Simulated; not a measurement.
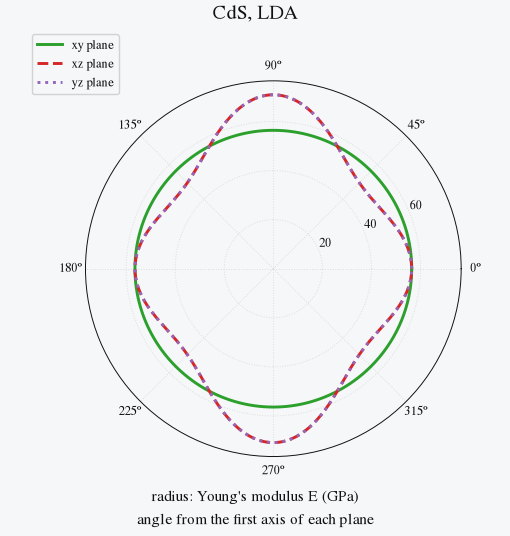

Calculation: plane-wave DFT, no spin polarisation; elastic constants in Voigt order on the axes of the given cell. Level: LDA.

```
         setting            value
          k mesh            5×5×3
     occupations            fixed
      potentials       built-in PAW
     wave cutoff           420 eV
  density cutoff          1680 eV
program settings  xc grid level 1
```

The given structure:
```xyz
4
Lattice="4.1500 0.0000 0.0000 -2.0750 3.5940 0.0000 0.0000 0.0000 6.7370" Properties=species:S:1:pos:R:3 pbc="T T T"
Cd    2.0750    1.1980    3.3685
Cd    0.0000    2.3960    0.0000
S     2.0750    1.1980    5.8949
S     0.0000    2.3960    2.5264
```

Caption: Young's modulus as a function of direction in the xy, xz and yz planes for CdS, space group P6_3mc (No. 186).

Over all directions E runs from 49 to 71 GPa, a ratio of 1.45. E is 56 GPa along x, 56 GPa along y and 71 GPa along z, and 49 GPa along the body diagonal x + y + z. The Hill averages are K = 53 GPa and G = 20 GPa; K/G = 2.63.

Note: cell stressed by over 3 GPa.

Run time: the LDA elastic-constant run behind this (4 atoms in its input) took 91 s on 2 threads of Intel Xeon at 2.5 GHz (Skylake/Cascade Lake), with a peak memory of 0.4 GiB. The host was shared, and the program was a development build.
